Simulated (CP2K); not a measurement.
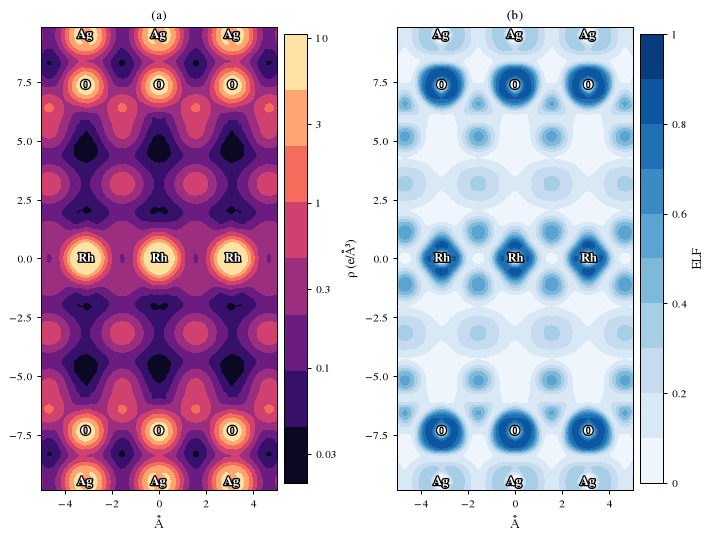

The picture shows: AgRhO$_{2}$. (a) valence charge density (pseudo); (b) electron localisation function on the (010) plane of the conventional cell.

Space group R-3m; a structure from a database of computed crystals, not necessarily the ambient phase.

All numbers below come from Kohn-Sham DFT of a periodic cell, PBE, GTH-PBE with UZH-TZVP basis in CP2K 2026.2.

The density is the valence pseudo-density of a pseudopotential calculation; it isn't the true density close to the nuclei.

```
Rh Ag O
1.0
     0.00000    1.60487   -2.67377
     0.73850   -3.02973    0.00000
   -18.27522   -4.45459   -2.67377
Rh Ag O
3 3 6
Direct
  0.66667 0.33333 0.83333
  0.00000 0.00000 0.50000
  0.33333 0.66667 0.16667
  0.33333 0.66667 0.66667
  0.66667 0.33333 0.33333
  0.00000 0.00000 0.00000
  0.00000 0.00000 0.88698
  0.33333 0.66667 0.55364
  0.66667 0.33333 0.22031
  0.33333 0.66667 0.77969
  0.66667 0.33333 0.44636
  0.00000 0.00000 0.11303
```

Read the bonding off the picture.

Answer. The plane passes through Rh, Ag and O nuclei.
Atoms just off the plane (Rh, 0.9 Å away, Ag, 0.9 Å away and O, 0.9 Å away) can leave unmarked features too.
Ag–O (2.15 Å): the density is about 0.43 e/Å³ at the midpoint; the ELF peaks at about 0.90 in the valence shell of O, 0.6 Å from its nucleus, and is about 0.15 at the midpoint: no localised pair shows between them.
Between the atoms the lowest density in this plane is 0.03 e/Å³.
The features right at Rh lie inside the core regions, where the map follows smoothed inner orbitals and isn't to be read closely.

Time and hardware: the PBE single point behind this (4 atoms in its input) took 6.4 min of wall time on one thread of AMD EPYC 9R45 (Zen 5). Launch command: `OMP_NUM_THREADS=1 cp2k.psmp -i agrho2_scf.inp -o agrho2_scf.out`. The host was shared with other jobs, which can slow a run.
